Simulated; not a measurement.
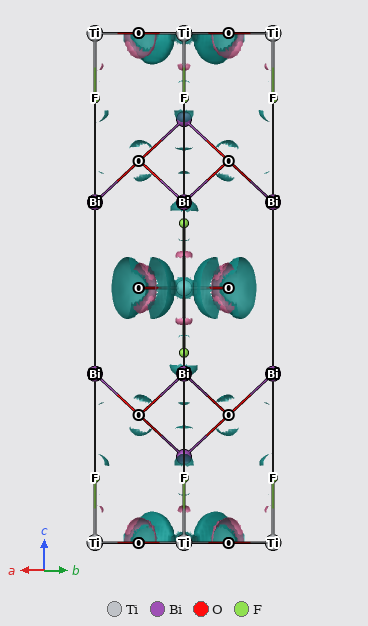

The picture shows: TiBi₂O₄F₂. Where the hole sits when 0.5 electron is taken from the 9-atom cell of the calculation (uniform compensating background, atoms fixed); the change of density for each carrier, counted positive where the carrier is: teal surfaces at +0.02 and pink ones at −0.02 1/Å³, in the conventional cell seen along [110] (the regions close to the nuclei are left out). Cores are masked to 1.0 Å (Ti), 0.9 Å (Bi), 0.6 Å (O) and 0.6 Å (F).

Space group I4/mmm. Effective Hubbard U: 4.0 eV on Ti d. The cell comes from a database of computed structures, not from a measurement.

Level of theory: DFT PBE+U, scalar-relativistic, plane waves, PAW.

In a PAW calculation such maps are meaningful between the atoms, not at the nuclei.

> Where does the doped charge go?

Summed over atomic cells sized by the Bader volumes, the hole divides as O about 65 %, Bi about 15 %, F about 10 % and Ti little; the most favoured element is O, which fills 45 % of the volume. Over the whole cell, outside the cores, it is densest at the edge of the masked core of O. Screening moves a further 0.2 e the other way for each carrier. These are shares of the net change, screening included; the states that take the carrier can be more concentrated.

Run times: 78 s (hole) and 78 s (base cell), on 2 threads of Arm Neoverse N1, on a shared host.
